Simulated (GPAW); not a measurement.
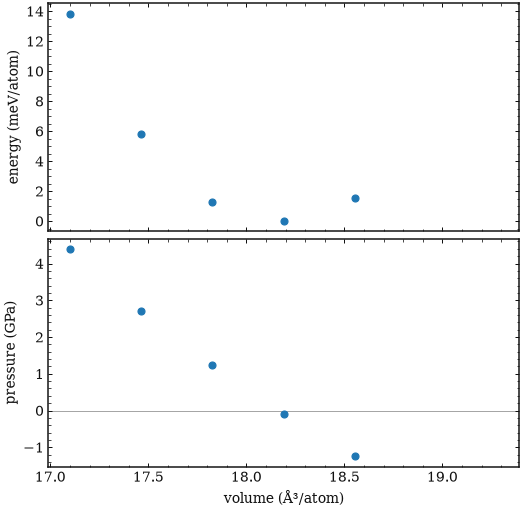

Plotted: energy and pressure against volume for Ga, space group P2_1/m (No. 11).

The given structure:
```yaml
crystal:
  lattice:
    - [2.77842, 0.00000, 0.00000]
    - [0.00000, 3.28161, 0.00000]
    - [-1.34343, 0.00000, 3.99027]
  atoms:
    - { symbol: Ga, position: [0.13460, 0.75000, 0.77017] }
    - { symbol: Ga, position: [0.86540, 0.25000, 0.22983] }
```

Calculation (GPAW 26.7.0): PAW DFT in plane waves, on a grid or in atomic orbitals, no spin polarisation; energies at scaled volumes of the given cell, shape and fractions fixed, counted from the fit's minimum, third-order Birch-Murnaghan fit. Level: PBEsol.

- k mesh: 10×8×7
- occupations: Fermi–Dirac
- smearing width: 0.05 eV
- potentials: PAW data sets made by gpaw setup for the functional
- wave cutoff: 600 eV
- program settings: basis pw

The points at volume 18.92 Å³/atom and 19.28 Å³/atom are left out of the plot. What values does the calculation give there?

```json
{"volume (Å³/atom)": "18.92", "energy (meV/atom)": "5.55", "pressure (GPa)": "-2.28"}
{"volume (Å³/atom)": "19.28", "energy (meV/atom)": "11.82", "pressure (GPa)": "-3.23"}
```

Keep in mind: the atomic fractions, and in a volume scan the shape, are frozen while scaling, which makes layered, chain and framework solids too stiff.

Time and hardware: the PBEsol equation of state behind this (2 atoms in its input) took 3.8 min (wall time) on one thread of Arm Neoverse V2. The host was shared with other jobs, which can slow a run.
